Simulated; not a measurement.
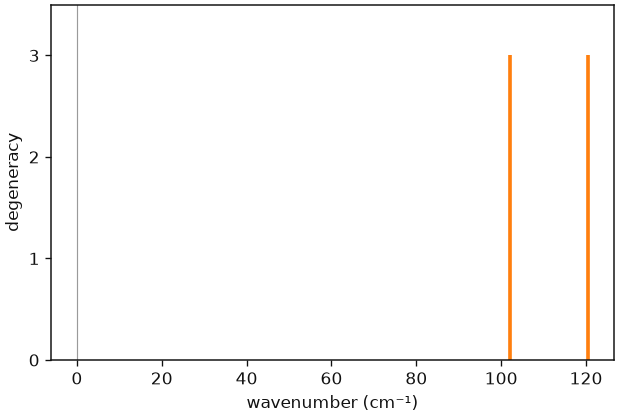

The figure shows the zone-centre optical phonon frequencies (the three acoustic modes are left out) for Sb₂Au, space group Fm-3m (No. 225).

Cell as given: a = 4.692 Å, b = 4.692 Å, c = 4.692 Å, α = 60.00°, β = 60.00°, γ = 60.00°; 3 atoms.

How it was computed, with an electronic-structure code: harmonic phonon frequencies at the zone centre with atoms at rest in the given cell, without the long-range term of polar modes, the three translations left out, imaginary frequencies are negative; plane waves with PAW datasets, Γ-centred k mesh. Level: PBEsol, no spin polarisation.

wave cutoff 420 eV; k mesh 12×12×12; occupations Fermi–Dirac; smearing width 0.15 eV; pressure 6 GPa; phonon method linear response.

This calculation gives: highest mode 120.5 cm⁻¹ and lowest optical mode 102.1 cm⁻¹.

Now the cell is expanded by 8.5 % in volume, to 26.43 Å³/atom. What happens?

The highest mode falls from 120.5 to 98.7 cm⁻¹ (−18 %) and the lowest optical mode falls from 102.1 to 80.3 cm⁻¹ (−21 %). The shift of the highest mode amounts to a Grüneisen parameter of 2.44.

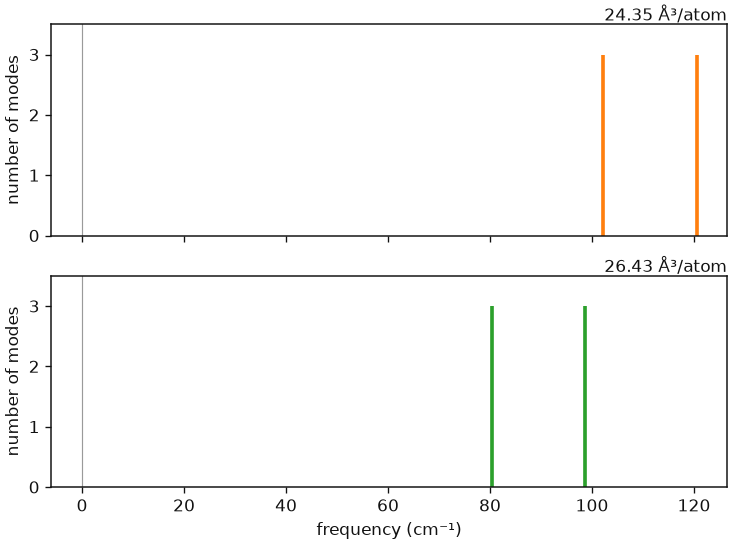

The two results together.

For both, limits of the calculation: metal sensitive to the k mesh.

Timing: of two timed runs behind this (PBEsol phonon), the shorter needed 1.8 min of wall time and the longer 2.1 min, on one thread of Arm Neoverse V2. Launch command: `dft run input.yaml --threads 1 --pin off --max-ram 3072MiB --backend cpu --events-out ev --progress --plain --runs-dir out`. The hosts were shared with other jobs. The program was a development build.
